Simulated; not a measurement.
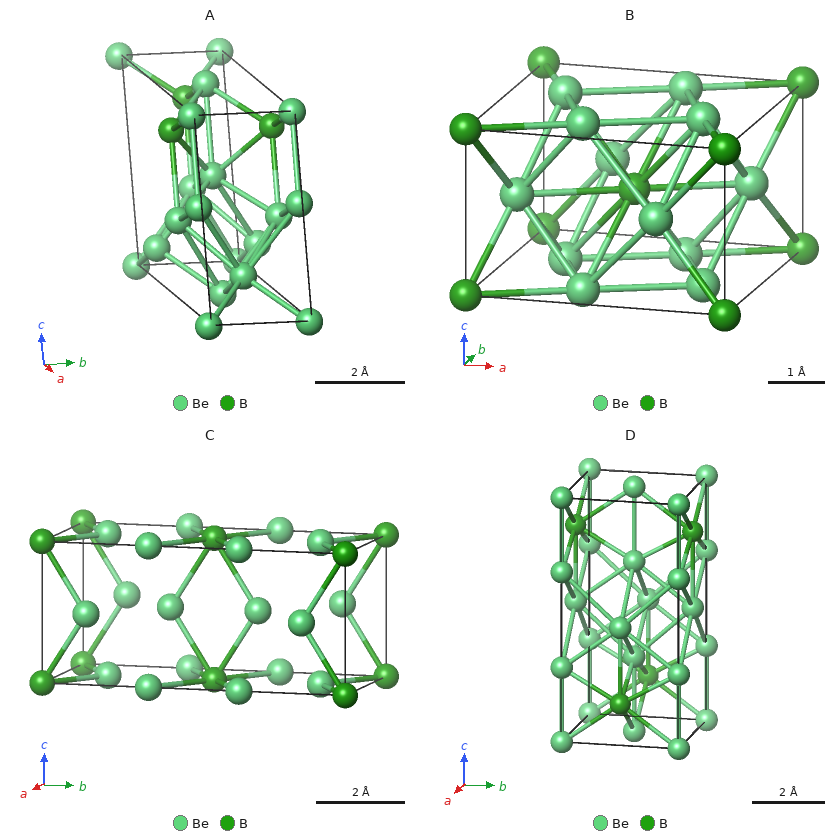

Four structures of Be$_{4}$B, each relaxed to rest (conventional cells in solid outline, small ones repeated, each panel with its own scale). Method: DFT PBE, scalar-relativistic, plane waves, PAW, without spin polarisation.

> Name the structure in each panel.

A: 10 atoms a cell on a base-centred monoclinic lattice, Cm; B: 10 atoms a cell on a body-centred tetragonal lattice, I4/m; C: 10 atoms a cell on a base-centred orthorhombic lattice, Cmmm; D: 10 atoms a cell on a primitive tetragonal lattice, P4/nmm.

> Rank them by energy, lowest first.

D, then C (+63 meV/atom), A (+234 meV/atom) and B (+315 meV/atom), energies at zero smearing.

> Collect the results in a table.

| panel | structure | E − E(lowest) (meV/atom) | volume (Å³/atom) | gap (eV) |
| --- | --- | --- | --- | --- |
| D | P4/nmm | 0 | 7.9 | metal |
| C | Cmmm | 63 | 7.9 | metal |
| A | Cm | 234 | 7.8 | metal |
| B | I4/m | 315 | 7.5 | metal |

Some of these may be structure types tried for this composition rather than known phases, and the most stable form need not be among them. Gaps are taken on the k-mesh, the band path or extra points of each run.

Timing: 4 timed runs behind this (PBE cell relaxation; inputs of 5 to 10 atoms) took 29 s to 4.2 min of wall time each, on one thread of various Arm Neoverse and Intel Xeon processors. Launch command: `dft run input.yaml --threads 1 --pin off --max-ram 2560MiB --backend cpu --events-out ev --progress --plain --runs-dir out`. The hosts were shared, and the program was a development build.
